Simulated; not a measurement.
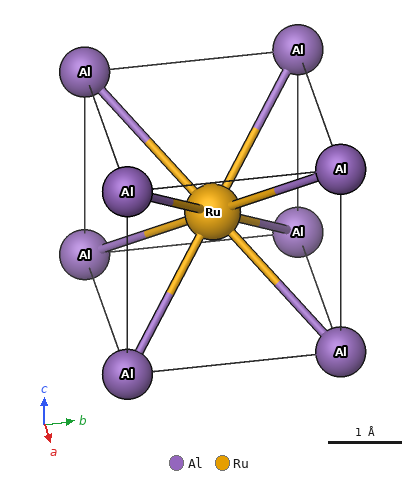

The crystal in a ball-and-stick representation, seen from a general direction. The frame is the simulation cell; atoms at its boundary are shown with their periodic copies.

Input for the calculation:
```yaml
crystal:
  lattice:
    - [3.096306, 0.0, 0.0]
    - [0.0, 2.9916, 0.0]
    - [0.0, 0.0, 2.9916]
  atoms:
    - { symbol: Al, position: [0.0, 0.0, 0.0] }
    - { symbol: Ru, position: [0.5, 0.5, 0.5] }
basis:
  ecutwfc: 420
kpoints:
  mp_grid: { grid: [16, 16, 16] }
hamiltonian:
  xc: pbesol
scf:
  occupations: { method: gaussian, width: 0.15 }
output:
  forces: true
  stress: true
  eigenvalues: true
  write_density: true
  write_potential: true
  elf: true
  volumetric_format: npy
```
Run as:
```sh
dft run input.yaml --threads 1 --pin off --max-ram 2560MiB --backend cpu --events-out ev --progress --plain --runs-dir out
```

The calculation used DFT PBEsol, scalar-relativistic, plane waves, PAW, with plane-wave cutoff 420 eV, k-points on a 16×16×16 grid, Gaussian smearing of 0.15 eV, no spin polarisation.

Does it come out as a metal, or with a gap?

Answer. No gap: in this calculation bands cross the Fermi level.

What pressure does the calculation give for this cell?

Answer. The computed pressure is -9.6 GPa (stretched: it would shrink). The stress isn't hydrostatic: its largest component is 13.0 GPa in size.

Its origin is a structure as deposited in the Crystallography Open Database. The cell was then strained or its atoms displaced on purpose. It was run through an electronic-structure code as a DFT input.

At this level of theory the run's own cell isn't at rest (stretched, at -10 GPa), so its distances can differ from those at equilibrium, the more so the softer the solid.

Cost: the PBEsol single point behind this (2 atoms in its input) needed 25 s (wall time) on one thread of Intel Xeon at 2.5 GHz (Skylake/Cascade Lake), with a peak memory of 0.44 GiB. The host was shared, so the time is rough. The program was a development build.
